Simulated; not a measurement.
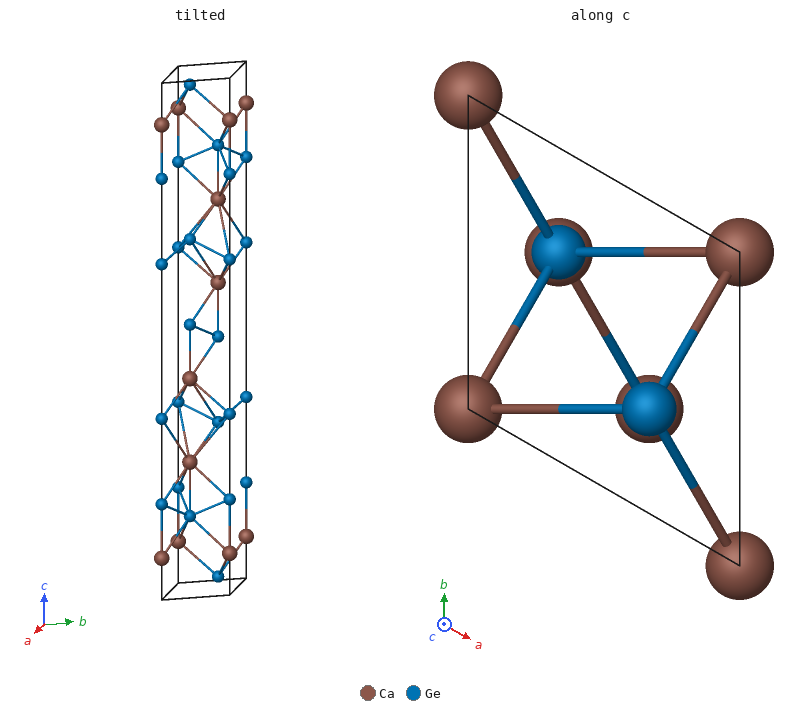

This ball-and-stick model is shown slightly off an axis and along the c axis. The edges of the conventional unit cell are marked.

The cell is given by a = 4.05 Å, b = 4.05 Å, c = 30.46 Å, α = 90.00°, β = 90.00°, γ = 120.00°.

Question: Formula?

Answer: CaGe₂. The cell holds 6 Ca, 12 Ge, counting shared atoms by their share.

Question: Which Bravais lattice does it have?

Answer: Rhombohedral (trigonal R) lattice; the crystal system is trigonal.

Question: What space-group symmetry does the structure have?

Answer: R-3m (No. 166), with Ca on 6c, Ge on 6c and Ge on 6c.

Provenance: a structure listed in the Materials Project. Earlier steps of the study may have refined or changed the cell and positions. A calculation with the program used it as input.

Cost: the PBE single point behind this (6 atoms in its input) took 12 s of wall time on one thread of Arm Neoverse V2, with a peak memory of 0.46 GiB. The host was shared, so the time is rough. The program was a development build.
